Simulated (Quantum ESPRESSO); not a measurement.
# Single-point calculation, with input and output: SnS2

System: SnS2 (3 atoms in the cell).
Method: Kohn-Sham DFT of a periodic cell, PBE, SG15 PBE 1.2, no spin polarisation (Quantum ESPRESSO 7.5).

The structure derives from an entry of the Crystallography Open Database.

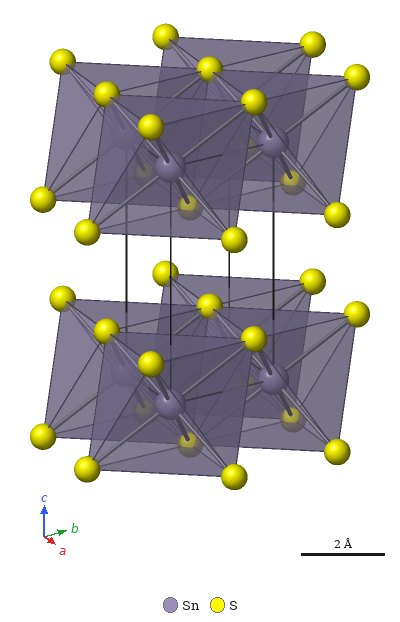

Figure 1. The structure (polyhedral view of the cell of the calculation, seen slightly off an axis; polyhedra are completed across the faces of the cell).

Summary:

```json
{"quantity": "outcome", "value": "converged"}
{"quantity": "space group (tolerance 0.01 Å)", "value": "P-3m1 (164)"}
{"quantity": "electrons treated", "value": "26"}
{"quantity": "free energy", "value": "−2199.0478 eV"}
{"quantity": "Fermi energy", "value": "8.193 eV"}
{"quantity": "gap on the k-point mesh", "value": "1.45 eV"}
{"quantity": "pressure", "value": "4.32 GPa"}
{"quantity": "largest force (length of the vector)", "value": "0.243 eV/Å"}
{"quantity": "hardware", "value": "2 threads of Arm Neoverse V1, 24 GiB of memory available, shared host"}
{"quantity": "wall time", "value": "20 s (CPU time 40 s)"}
{"quantity": "peak memory", "value": "0.18 GiB"}
```

The input:
```
&CONTROL
  calculation = 'scf'
  prefix = 'pwscf'
  outdir = './tmp'
  pseudo_dir = './pseudo'
  tprnfor = .true.
  tstress = .true.
  disk_io = 'nowf'
/
&SYSTEM
  ibrav = 0
  nat = 3
  ntyp = 2
  ecutwfc = 70
  nbnd = 20
  occupations = 'smearing'
  smearing = 'fd'
  degauss = 0.00367493
/
&ELECTRONS
  conv_thr = 6d-10
  electron_maxstep = 120
  mixing_beta = 0.5
/
ATOMIC_SPECIES
Sn   118.7100 Sn_ONCV_PBE-1.2.upf
S     32.0600 S_ONCV_PBE-1.2.upf
CELL_PARAMETERS angstrom
   3.6390000000    0.0000000000    0.0000000000
  -1.8195000000    3.1514664444    0.0000000000
   0.0000000000    0.0000000000    5.8680000000
ATOMIC_POSITIONS crystal
Sn     0.0000000000    0.0000000000    0.0000000000
S      0.6666666667    0.3333333333    0.7500000000
S      0.3333333333    0.6666666667    0.2500000000
K_POINTS automatic
6 6 4 0 0 0
```

Launch command:
```bash
OMP_NUM_THREADS=1 mpirun -n 2 pw.x -nk 2 -in pw.in > pw.out
```

Output:
```
This program is part of the open-source Quantum ESPRESSO suite
     for quantum simulation of materials; please cite
         "P. Giannozzi et al., J. Phys.:Condens. Matter 21 395502 (2009);
         "P. Giannozzi et al., J. Phys.:Condens. Matter 29 465901 (2017);
         "P. Giannozzi et al., J. Chem. Phys. 152 154105 (2020);
          URL
     in publications or presentations arising from this work. More details at

     Message from routine setup:
     using ibrav=0 with symmetry is DISCOURAGED, use correct ibrav instead

     K-points division:     npool     =       2
     Subspace diagonalization in iterative solution of the eigenvalue problem:
     a serial algorithm will be used

     G-vector sticks info
     --------------------
     sticks:   dense  smooth     PW     G-vecs:    dense   smooth      PW
     Sum         913     913    265                35915    35915    5659

     Using Slab Decomposition

     bravais-lattice index     =            0
     lattice parameter (alat)  =       6.8767  a.u.
     unit-cell volume          =     454.1313 (a.u.)^3
     number of atoms/cell      =            3
     number of atomic types    =            2
     number of electrons       =        26.00
     number of Kohn-Sham states=           20
     kinetic-energy cutoff     =      70.0000  Ry
     charge density cutoff     =     280.0000  Ry
     scf convergence threshold =      6.0E-10
     mixing beta               =       0.5000
     number of iterations used =            8  plain     mixing
     Exchange-correlation= PBE
                           (   1   4   3   4   0   0   0)

     celldm(1)=   6.876713  celldm(2)=   0.000000  celldm(3)=   0.000000
     celldm(4)=   0.000000  celldm(5)=   0.000000  celldm(6)=   0.000000

     crystal axes: (cart. coord. in units of alat)
               a(1) = (   1.000000   0.000000   0.000000 )
               a(2) = (  -0.500000   0.866025   0.000000 )
               a(3) = (   0.000000   0.000000   1.612531 )

     reciprocal axes: (cart. coord. in units 2 pi/alat)
               b(1) = (  1.000000  0.577350 -0.000000 )
               b(2) = (  0.000000  1.154701  0.000000 )
               b(3) = (  0.000000 -0.000000  0.620143 )

     PseudoPot. # 1 for Sn read from file:
     Sn_ONCV_PBE-1.2.upf
     Pseudo is Norm-conserving, Zval = 14.0
     Generated using ONCVPSP code by D. R. Hamann
     Using radial grid of  602 points,  6 beta functions with:
                l(1) =   0
                l(2) =   0
                l(3) =   1
                l(4) =   1
                l(5) =   2
                l(6) =   2

     PseudoPot. # 2 for S  read from file:
     S_ONCV_PBE-1.2.upf
     Pseudo is Norm-conserving, Zval =  6.0
     Generated using ONCVPSP code by D. R. Hamann
     Using radial grid of  602 points,  4 beta functions with:
                l(1) =   0
                l(2) =   0
                l(3) =   1
                l(4) =   1

     atomic species   valence    mass     pseudopotential
     Sn               14.00   118.71000     Sn( 1.00)
     S                 6.00    32.06000     S ( 1.00)

     12 Sym. Ops., with inversion, found

   Cartesian axes

     site n.     atom                  positions (alat units)
         1        Sn     tau(   1) = (   0.0000000   0.0000000   0.0000000  )
         2        S      tau(   2) = (   0.5000000   0.2886751   1.2093982  )
         3        S      tau(   3) = (  -0.0000000   0.5773503   0.4031327  )

     number of k points=    24  Fermi-Dirac smearing, width (Ry)=  0.0037
                       cart. coord. in units 2pi/alat
        k(    1) = (   0.0000000   0.0000000   0.0000000), wk =   0.0138889
        k(    2) = (   0.0000000   0.0000000   0.1550358), wk =   0.0277778
        k(    3) = (   0.0000000   0.0000000  -0.3100716), wk =   0.0138889
        k(    4) = (   0.0000000   0.1924501   0.0000000), wk =   0.0833333
        k(    5) = (   0.0000000   0.1924501   0.1550358), wk =   0.0833333
        k(    6) = (   0.0000000   0.1924501  -0.3100716), wk =   0.0833333
        k(    7) = (   0.0000000   0.3849002   0.0000000), wk =   0.0833333
        k(    8) = (   0.0000000   0.3849002   0.1550358), wk =   0.0833333
        k(    9) = (   0.0000000   0.3849002  -0.3100716), wk =   0.0833333
        k(   10) = (   0.0000000  -0.5773503   0.0000000), wk =   0.0416667
        k(   11) = (   0.0000000  -0.5773503   0.1550358), wk =   0.0833333
        k(   12) = (   0.0000000  -0.5773503  -0.3100716), wk =   0.0416667
        k(   13) = (   0.1666667   0.2886751   0.0000000), wk =   0.0833333
        k(   14) = (   0.1666667   0.2886751   0.1550358), wk =   0.1666667
        k(   15) = (   0.1666667   0.2886751  -0.3100716), wk =   0.0833333
        k(   16) = (   0.1666667   0.4811252   0.0000000), wk =   0.1666667
        k(   17) = (   0.1666667   0.4811252   0.1550358), wk =   0.1666667
        k(   18) = (   0.1666667   0.4811252  -0.3100716), wk =   0.1666667
        k(   19) = (   0.3333333   0.5773503   0.0000000), wk =   0.0277778
        k(   20) = (   0.3333333   0.5773503   0.1550358), wk =   0.0555556
        k(   21) = (   0.3333333   0.5773503  -0.3100716), wk =   0.0277778
        k(   22) = (   0.0000000   0.1924501  -0.1550358), wk =   0.0833333
        k(   23) = (   0.0000000   0.3849002  -0.1550358), wk =   0.0833333
        k(   24) = (  -0.1666667   0.4811252  -0.1550358), wk =   0.1666667

     Dense  grid:    35915 G-vectors     FFT dimensions: (  40,  40,  60)

     Initial potential from superposition of free atoms

     starting charge      25.8927, renormalised to      26.0000
     Starting wfcs are random

     Self-consistent Calculation

     iteration #  1     ecut=    70.00 Ry     beta= 0.50
     Davidson diagonalization with overlap
     ethr =  1.00E-02,  avg # of iterations =  9.9

     Threshold (ethr) on eigenvalues was too large:
     Diagonalizing with lowered threshold

     Davidson diagonalization with overlap
     ethr =  6.76E-04,  avg # of iterations =  2.1

     total energy              =    -161.57527204 Ry
     estimated scf accuracy    <       0.16785497 Ry

     iteration #  2     ecut=    70.00 Ry     beta= 0.50
     Davidson diagonalization with overlap
     ethr =  6.46E-04,  avg # of iterations =  2.6

     total energy              =    -161.61706334 Ry
     estimated scf accuracy    <       0.04335707 Ry

     iteration #  3     ecut=    70.00 Ry     beta= 0.50
     Davidson diagonalization with overlap
     ethr =  1.67E-04,  avg # of iterations =  2.8

     total energy              =    -161.62670505 Ry
     estimated scf accuracy    <       0.00291908 Ry

     iteration #  4     ecut=    70.00 Ry     beta= 0.50
     Davidson diagonalization with overlap
     ethr =  1.12E-05,  avg # of iterations =  6.6

     total energy              =    -161.62700556 Ry
     estimated scf accuracy    <       0.00045133 Ry

     iteration #  5     ecut=    70.00 Ry     beta= 0.50
     Davidson diagonalization with overlap
     ethr =  1.74E-06,  avg # of iterations =  2.8

     total energy              =    -161.62702737 Ry
     estimated scf accuracy    <       0.00000880 Ry

     iteration #  6     ecut=    70.00 Ry     beta= 0.50
     Davidson diagonalization with overlap
     ethr =  3.38E-08,  avg # of iterations =  3.2

     total energy              =    -161.62703206 Ry
     estimated scf accuracy    <       0.00000128 Ry

     iteration #  7     ecut=    70.00 Ry     beta= 0.50
     Davidson diagonalization with overlap
     ethr =  4.92E-09,  avg # of iterations =  2.0

     total energy              =    -161.62703231 Ry
     estimated scf accuracy    <       0.00000004 Ry

     iteration #  8     ecut=    70.00 Ry     beta= 0.50
     Davidson diagonalization with overlap
     ethr =  1.51E-10,  avg # of iterations =  3.6

     total energy              =    -161.62703233 Ry
     estimated scf accuracy    <          7.1E-09 Ry

     iteration #  9     ecut=    70.00 Ry     beta= 0.50
     Davidson diagonalization with overlap
     ethr =  2.74E-11,  avg # of iterations =  2.0

     total energy              =    -161.62703233 Ry
     estimated scf accuracy    <          1.3E-09 Ry

     iteration # 10     ecut=    70.00 Ry     beta= 0.50
     Davidson diagonalization with overlap
     ethr =  5.05E-12,  avg # of iterations =  2.0

     End of self-consistent calculation

          k = 0.0000 0.0000 0.0000 (  4475 PWs)   bands (ev):

   -13.5912 -13.5912 -13.5349 -13.5124 -13.5124  -6.4170  -4.3213   1.7974
     6.8235   6.8235   7.0836   7.0836   7.4810   9.4275  11.1534  12.9326
    12.9326  16.4241  17.0129  17.0129

          k = 0.0000 0.0000 0.1550 (  4458 PWs)   bands (ev):

   -13.5912 -13.5912 -13.5348 -13.5125 -13.5125  -6.3374  -4.5053   2.2681
     6.4689   6.7712   6.7712   7.1608   7.1608  10.1197  11.1951  12.7972
    12.7972  16.4405  16.6958  16.6959

          k = 0.0000 0.0000-0.3101 (  4458 PWs)   bands (ev):

   -13.5912 -13.5912 -13.5347 -13.5125 -13.5125  -6.2437  -4.6962   2.8974
     5.5285   6.7346   6.7346   7.2229   7.2229  10.5860  11.2283  12.6702
    12.6702  16.2761  16.4546  16.4546

          k = 0.0000 0.1925 0.0000 (  4480 PWs)   bands (ev):

   -13.6081 -13.5751 -13.5266 -13.5191 -13.5114  -6.1049  -4.1132   1.8557
     4.9281   6.0433   6.0592   7.3309   7.4321  10.3743  11.9717  13.0021
    13.4146  15.3899  16.4826  17.3086

          k = 0.0000 0.1925 0.1550 (  4486 PWs)   bands (ev):

   -13.6082 -13.5751 -13.5267 -13.5190 -13.5114  -6.0265  -4.2830   2.1482
     5.1930   5.9638   6.1425   6.7896   7.1788  10.1802  12.2485  13.4070
    13.5624  15.3361  16.2183  16.9556

          k = 0.0000 0.1925-0.3101 (  4464 PWs)   bands (ev):

   -13.6082 -13.5751 -13.5266 -13.5190 -13.5114  -5.9348  -4.4613   2.5538
     5.1558   5.9014   6.1560   6.3331   7.1742  10.3148  12.3341  13.3756
    13.5374  15.0293  16.2374  17.0884

          k = 0.0000 0.3849 0.0000 (  4492 PWs)   bands (ev):

   -13.6485 -13.5547 -13.5446 -13.4972 -13.4914  -5.2521  -3.7447   1.2831
     3.4763   4.7407   5.2131   6.9902   7.2428   9.6014  12.2014  13.7113
    13.8229  14.7363  16.9085  17.9866

          k = 0.0000 0.3849 0.1550 (  4493 PWs)   bands (ev):

   -13.6486 -13.5548 -13.5447 -13.4972 -13.4913  -5.1813  -3.8532   1.1687
     3.6976   5.1022   5.3034   6.6418   7.0544   9.2053  12.4106  14.1074
    14.2613  14.8981  16.7498  17.4902

          k = 0.0000 0.3849-0.3101 (  4510 PWs)   bands (ev):

   -13.6487 -13.5548 -13.5448 -13.4972 -13.4912  -5.1007  -3.9785   1.2758
     3.3793   5.3710   5.6704   6.4032   6.9310   9.3761  12.4828  13.5807
    14.2712  14.3877  17.6790  18.0962

          k = 0.0000-0.5774 0.0000 (  4498 PWs)   bands (ev):

   -13.6699 -13.5531 -13.5516 -13.4828 -13.4768  -4.4700  -3.8006   0.5739
     3.0561   4.7082   4.8921   6.4179   7.1592   9.1872  11.9824  13.4230
    13.6276  15.1289  17.9363  18.6078

          k = 0.0000-0.5774 0.1550 (  4504 PWs)   bands (ev):

   -13.6701 -13.5531 -13.5517 -13.4828 -13.4767  -4.4226  -3.8322   0.4863
     2.8104   4.9682   5.0990   6.7367   6.9850   8.9332  12.0770  13.7420
    14.0114  14.0397  17.6964  19.2641

          k = 0.0000-0.5774-0.3101 (  4496 PWs)   bands (ev):

   -13.6702 -13.5532 -13.5517 -13.4828 -13.4766  -4.3675  -3.8718   0.4076
     2.5999   5.0556   5.6462   6.7176   6.8056   8.9675  12.2035  13.0474
    13.8631  14.4520  18.2656  19.1460

          k = 0.1667 0.2887 0.0000 (  4477 PWs)   bands (ev):

   -13.6273 -13.5688 -13.5333 -13.5159 -13.4926  -5.5154  -3.8127   1.5971
     4.1280   4.1463   6.1688   6.2899   7.3158  10.2644  13.2248  13.2679
    13.9613  14.8346  15.1404  18.2801

          k = 0.1667 0.2887 0.1550 (  4485 PWs)   bands (ev):

   -13.6274 -13.5688 -13.5334 -13.5159 -13.4925  -5.4421  -3.9471   1.6763
     3.9911   4.5905   5.8390   6.3184   7.2406  10.2544  12.9020  13.3828
    14.3224  14.6414  15.8176  17.1981

          k = 0.1667 0.2887-0.3101 (  4500 PWs)   bands (ev):

   -13.6275 -13.5688 -13.5334 -13.5158 -13.4924  -5.3558  -4.0923   1.7541
     4.0182   4.8288   5.7087   6.6046   6.7008  10.2453  12.8555  13.8636
    13.9306  14.7734  16.1676  17.2409

          k = 0.1667 0.4811 0.0000 (  4494 PWs)   bands (ev):

   -13.6469 -13.5700 -13.5403 -13.5000 -13.4781  -4.5695  -3.6776   0.6486
     3.3572   4.2379   4.9071   6.1254   6.6872   9.6834  13.3581  13.6475
    14.2757  14.9408  16.5319  18.0663

          k = 0.1667 0.4811 0.1550 (  4486 PWs)   bands (ev):

   -13.6470 -13.5701 -13.5404 -13.5000 -13.4780  -4.5166  -3.7276   0.5968
     3.2771   4.0418   5.1693   6.1014   7.0250   9.7405  13.0910  13.6275
    14.5004  14.6237  16.6577  18.0368

          k = 0.1667 0.4811-0.3101 (  4500 PWs)   bands (ev):

   -13.6472 -13.5701 -13.5404 -13.5000 -13.4779  -4.4549  -3.7916   0.6169
     2.9843   4.1183   4.9658   6.8259   7.0005   9.9385  12.7505  13.5265
    13.8825  14.9026  16.7535  17.7972

          k = 0.3333 0.5774 0.0000 (  4491 PWs)   bands (ev):

   -13.6107 -13.6107 -13.5162 -13.5162 -13.4818  -3.8970  -3.8970   0.2358
     3.8741   3.8741   4.2224   6.0418   6.0418   9.5099  14.4914  14.4914
    15.2522  15.3994  16.4750  16.4750

          k = 0.3333 0.5774 0.1550 (  4491 PWs)   bands (ev):

   -13.6108 -13.6108 -13.5162 -13.5162 -13.4817  -3.8872  -3.8872   0.2753
     3.5778   3.5778   4.0270   6.5878   6.5878   9.9971  13.6115  13.6115
    14.9417  15.6743  16.8839  16.8839

          k = 0.3333 0.5774-0.3101 (  4506 PWs)   bands (ev):

   -13.6109 -13.6109 -13.5162 -13.5162 -13.4816  -3.8773  -3.8773   0.3170
     3.3527   3.3527   3.8452   7.1105   7.1105  10.5453  12.8677  12.8677
    14.5980  16.1686  17.1437  17.1848

          k = 0.0000 0.1925-0.1550 (  4486 PWs)   bands (ev):

   -13.6082 -13.5751 -13.5266 -13.5191 -13.5114  -6.0272  -4.2833   2.2218
     4.8841   5.9477   6.0546   7.0445   7.3292  10.5306  12.0945  13.1060
    13.2377  15.0344  16.4641  17.4420

          k = 0.0000 0.3849-0.1550 (  4493 PWs)   bands (ev):

   -13.6486 -13.5547 -13.5447 -13.4972 -13.4913  -5.1838  -3.8585   1.3988
     3.2165   4.9672   5.2699   7.1227   7.1265   9.6615  12.2028  13.4876
    13.8630  14.1710  17.3492  18.7443

          k =-0.1667 0.4811-0.1550 (  4486 PWs)   bands (ev):

   -13.6470 -13.5701 -13.5404 -13.5000 -13.4780  -4.5167  -3.7322   0.6683
     3.0313   4.3218   4.8604   6.3288   7.0359   9.9043  12.8462  13.9113
    14.0236  14.3623  16.9325  18.4361

     the Fermi energy is     8.1929 ev

!    total energy              =    -161.62703233 Ry
     estimated scf accuracy    <          3.9E-11 Ry
     smearing contrib. (-TS)   =      -0.00000000 Ry
     internal energy E=F+TS    =    -161.62703233 Ry

     The total energy is F=E-TS. E is the sum of the following terms:
     one-electron contribution =     -64.37001056 Ry
     hartree contribution      =      44.14083170 Ry
     xc contribution           =     -23.82516607 Ry
     ewald contribution        =    -117.57268739 Ry

     convergence has been achieved in  10 iterations

     Forces acting on atoms (cartesian axes, Ry/au):

     atom    1 type  1   force =     0.00000000   -0.00000000    0.00000000
     atom    2 type  2   force =     0.00000000    0.00000000   -0.00943900
     atom    3 type  2   force =     0.00000000    0.00000000    0.00943900

     Total force =     0.013349     Total SCF correction =     0.000017

     Computing stress (Cartesian axis) and pressure

          total   stress  (Ry/bohr**3)                   (kbar)     P=       43.25
   0.00030581  -0.00000000  -0.00000000           44.99       -0.00       -0.00
  -0.00000000   0.00030581  -0.00000000           -0.00       44.99       -0.00
  -0.00000000  -0.00000000   0.00027035           -0.00       -0.00       39.77

=------------------------------------------------------------------------------=
   JOB DONE.
=------------------------------------------------------------------------------=
```

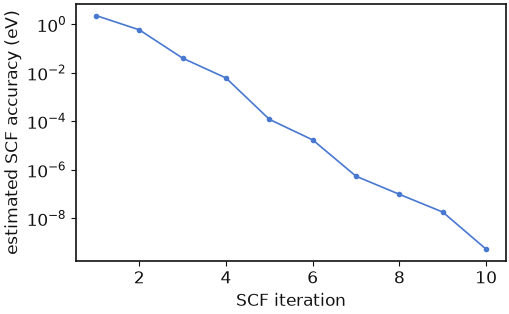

Figure 2. Convergence of the self-consistent field: estimated SCF accuracy against the iteration. The field takes 10 iterations in all.

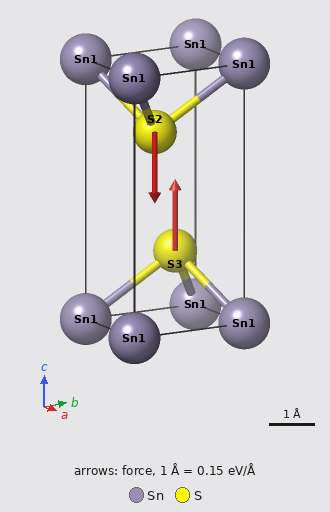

Figure 3. Forces on the atoms as red arrows (ball-and-stick view of the cell of the calculation, seen slightly off an axis; atoms are numbered from 1 in the order of the input). The largest act on S2, S3 (0.24 eV/Å). The geometry is not a stationary point of this energy.
